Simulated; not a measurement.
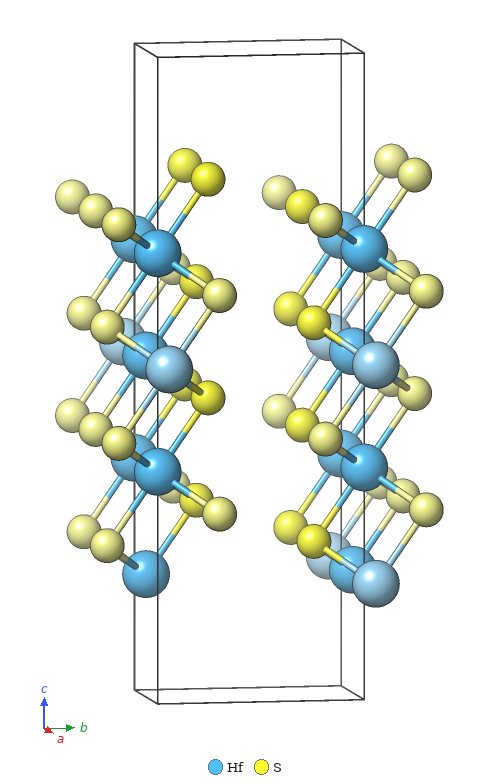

Ball-and-stick representation of a periodic structure, projected slightly off an axis. The edges of the simulation cell are marked. Atoms of adjacent cells appear where they bond to atoms in the box, in fainter colours.

The formula is HfS₂. Cell content 4 Hf, 8 S; Z = 4. Going by the bonds shown, the numbers of neighbours are Hf 3 to 6 (mean 5.2) and S 1 to 3 (mean 2.6). Some metal-metal contacts may not be counted. The bonds build HfS2 chains along [100].

Starting structure: a structure based on an entry of the Materials Project, from which, or from its relaxed cell, a slab was cut. Earlier steps of the study may have refined or changed the cell and positions. The program was used for an electronic-structure calculation on it.

At this level of theory the cell isn't at rest (force components up to 1.9 eV/Å), so its distances can differ from those at equilibrium, the more so the softer the solid.

Cost: the PBEsol single point behind this (12 atoms in its input) took 24 s of wall time on one thread of AMD EPYC 9R45 (Zen 5), with a peak memory of 0.76 GiB. The host was shared with other jobs. The program was a development build.
